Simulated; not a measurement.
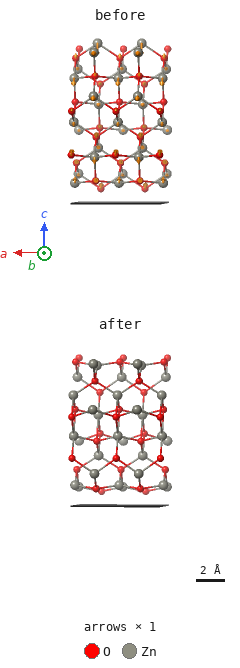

The structure of a slab of composition ZnO (cut from the P6_3mc phase) before (top) and after (bottom) a relaxation, at one scale. The orange arrows give the displacements, at their true length.

Style: ball-and-stick. Shown: the 2 × 1 repeat of the cell, outlined in the plane, without the vacuum (origin shifted), from a free direction.

Case: (1 0 2) slab, atoms relaxed. The slab is the (1 0 2) face of ZnO.

The calculation used DFT PBEsol, scalar-relativistic, plane waves, PAW. Settings: plane-wave cutoff 420 eV; k-point mesh 8 × 4 × 1; occupations gaussian; smearing width 0.05 eV; no spin polarisation; dipole correction; atoms relaxed in a fixed cell; force threshold 0.02 eV/Å; at most 60 steps.

Question: What changed between the two?

Answer: A Zn atom moves most relative to the structure's centre: 1.13 Å at 32° to the normal (−c side). By element the largest moves are Zn 1.13 Å, O 0.82 Å. The cell doesn't change. Near-neighbour distances that change, for instance: O–Zn 3.238 → 1.965 Å, O–Zn 1.976 → 3.149 Å, O–Zn 3.238 → 2.073 Å, O–Zn 3.238 → 2.136 Å. New near contacts form, among them: O–Zn (3.24 → 1.96 Å), O–Zn (3.24 → 1.97 Å), O–Zn (3.24 → 2.07 Å), O–Zn (3.24 → 2.14 Å). Near contacts open, among them: O–Zn (1.98 → 2.84 Å), O–Zn (1.98 → 2.89 Å), O–Zn (1.98 → 3.14 Å), O–Zn (1.98 → 3.15 Å). Bond angles that change, for instance: O–Zn–O 108.7° → 83.1°, Zn–O–Zn 108.7° → 83.7°, O–Zn–O 108.7° → 84.2°. The energy falls by 2.178 eV per cell of the calculation in 20 accepted moves (22 points after the start). The largest force component goes from 1.7 to 0.013 eV/Å. The line search rejected the trial step at point 17 of the run, counted from 0. 1 step only repeated the SCF at the same geometry. The run took 22 min on 4 threads of Arm Neoverse V2, with other jobs on the host, peak memory 2.4 GiB.
